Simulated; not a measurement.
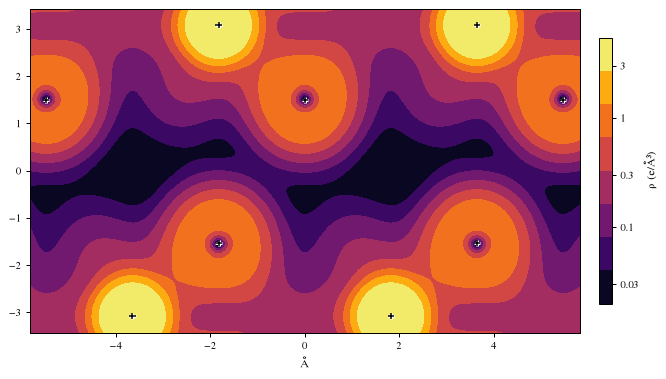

The valence charge density (pseudo) on a plane through atoms (crosses mark nuclei in the plane).

These are results of an electronic-structure code, DFT r2SCAN, scalar-relativistic, plane waves, PAW, not measurements.

Candidates:
A. WS₂, a = 10.94 Å, b = 6.32 Å, c = 7.16 Å, α = 90.00°, β = 120.61°, γ = 90.00°. Space group Cm; changed on purpose from its base cell (atom 5 (S) moved -0.080 A towards its neighbour atom 2 (W) at 2.391 A); not relaxed (largest force 0.9 eV/Å).
B. SbAs, a = 6.97 Å, b = 4.03 Å, c = 4.30 Å, α = 90.00°, β = 122.76°, γ = 90.00°. Space group Cm; changed on purpose from its base cell (atom 1 (Sb) moved by (-0.300, +0.300) A along y and z); not relaxed (largest force 0.5 eV/Å).
C. Ba, a = 3.91 Å, b = 5.70 Å, c = 4.09 Å, α = 90.00°, β = 116.83°, γ = 90.00°. Space group P2/m; changed on purpose from its base cell (strain -0.0300 x Voigt [0, 0, 0, 0, 0, 1], atoms carried along).

Which candidate gave the map?

Answer. Candidate A: WS₂ on the (010) plane of the conventional cell, which holds W and S. W–S (2.39 Å): ρ is about 0.66 e/Å³ halfway.

Time and hardware: 3 timed runs behind this (r2SCAN single point) needed 87 s to 3.2 min of wall time each, on 1 to 2 threads of Arm Neoverse N1 or Arm Neoverse V1. The hosts were shared, so the times are rough. The program was a development build.
